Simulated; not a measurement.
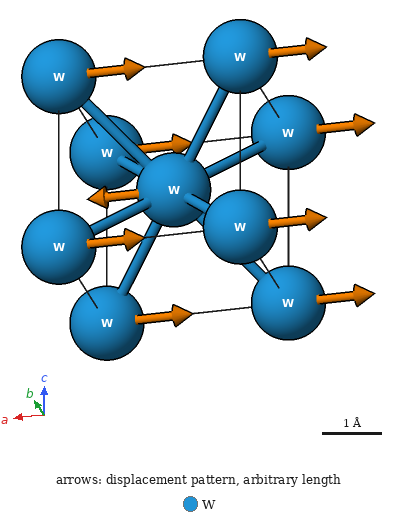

The lowest mode of a crystal of W, space group Im-3m (No. 229), at the zone centre of a doubled cell. The orange arrows are the displacements of the atoms (eigenvector over the root of the mass), of arbitrary overall length and sign. The picture is a ball-and-stick view of the conventional cell, seen from a free direction. Lengths and directions refer to the drawn axes.

Level of theory: DFT PBE, scalar-relativistic, plane waves, PAW. (plane-wave cutoff 420 eV; k-point mesh 16 × 16 × 16; occupations gaussian; smearing width 0.15 eV; no spin polarisation)

Question: Is the structure stable against all modes at this point?

Answer: Yes: this softest mode has a real frequency, and so have all others here. That speaks for this wave vector alone: the rest of the zone isn't judged here. This is a triply degenerate mode (one member of the set is drawn) at 4.95 THz, the only level (the three translations aside). All motion is along a; atoms of one kind move against one another, with no net shift of their sublattice. It changes sign from one half of the doubled cell to the other: it belongs to the zone boundary, q = (1/2, 1/2, 1/2) in the reciprocal vectors of the undoubled cell.

Run time: the PBE phonon run behind this needed 24 s on 2 threads of Intel Xeon at 2.5 GHz (Skylake/Cascade Lake), with a peak memory of 0.58 GiB. Command: `dft run input.yaml --threads 2 --pin off --max-ram 5120MiB --backend cpu --events-out ev --progress --plain --runs-dir out`. The host was shared, and the program was a development build.
